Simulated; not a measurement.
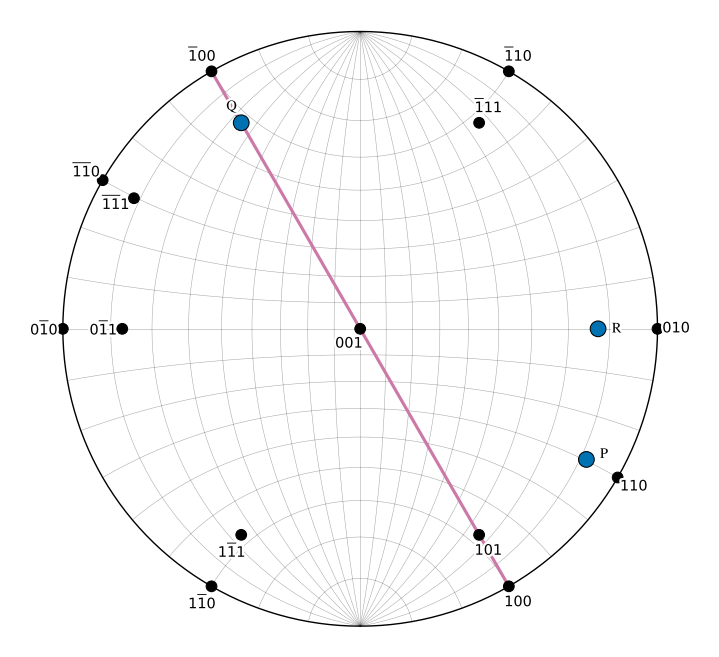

Crystal: WS2, the end point of a relaxation with DFT PBE+D3(BJ), scalar-relativistic, plane waves, PAW. Stereographic projection of plane normals (upper hemisphere) centred on (0 0 1). Symmetry computed with spglib at a tolerance of 0.002 Å; standard conventional cell.

a = 3.154 Å, b = 3.154 Å, c = 12.148 Å, α = 90.00°, β = 90.00°, γ = 120.00°.

> Index the poles marked P, Q, R.

P is (1 1 1), in four indices (1 1 −2 1), 82.6° from the centre; Q is (−1 0 1), in four indices (−1 0 1 1), 77.3° from the centre; R is (0 1 1), in four indices (0 1 −1 1), 77.3° from the centre.

> Which zone does the coloured great circle trace?

The zone [0 1 0]: its poles satisfy k = 0.

> What is the angle between the normals of (−1 1 0) and (0 −1 1), and what are their d_hkl = 1/|g|?

119.2°; d = 2.732 Å and 2.665 Å.

Cost: a run of the PBE+D3(BJ) cell relaxation behind this (6 atoms in its input) took 29 s of wall time on one thread of Arm Neoverse V2, with a peak memory of 0.46 GiB. The host was shared, and the program was a development build.
